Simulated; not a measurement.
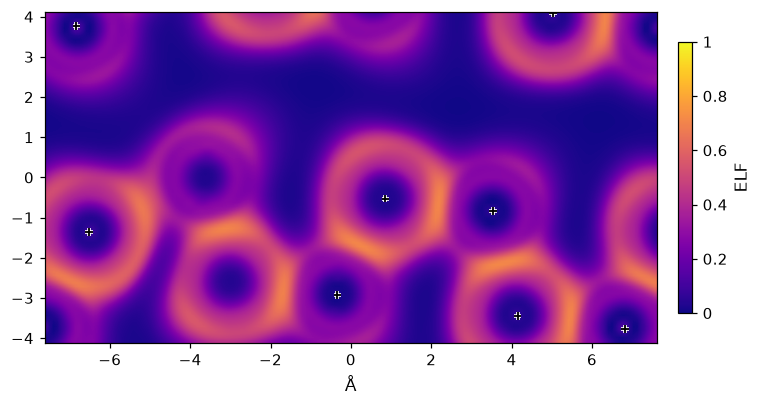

The ELF on a plane through atoms (crosses mark nuclei in the plane).

All numbers below come from DFT PBE, scalar-relativistic, plane waves, PAW.

Candidates:
A. GaSb, a = 4.38 Å, b = 4.38 Å, c = 14.54 Å, α = 85.20°, β = 83.27°, γ = 60.00°. Space group P1; a point of a scan over the structure, not its minimum; a cell that goes back to a database of computed crystals (as listed there, or changed since), not necessarily the ambient phase; not relaxed (largest force 0.9 eV/Å); PAW files of the earlier set (soft_1).
B. SiC, a = 4.38 Å, b = 4.38 Å, c = 4.38 Å, α = 90.00°, β = 90.00°, γ = 90.00°. Space group F-43m; PAW files of the earlier set (soft_1).

Q: Which system is this?

A: Candidate A: GaSb on the (11̄0) plane of the conventional cell, which holds Ga and Sb. Ga–Sb (2.70 Å): the ELF peaks at about 0.70 between the atoms.

Wall times: PBE cell relaxation (2 atoms), 7.6 s on one thread of Arm Neoverse V2; PBE single point (8 atoms), 96 s on 4 threads of Arm Neoverse V1. The times give a sense of scale, and aren't a controlled comparison. The hosts were shared, and the program was a development build.
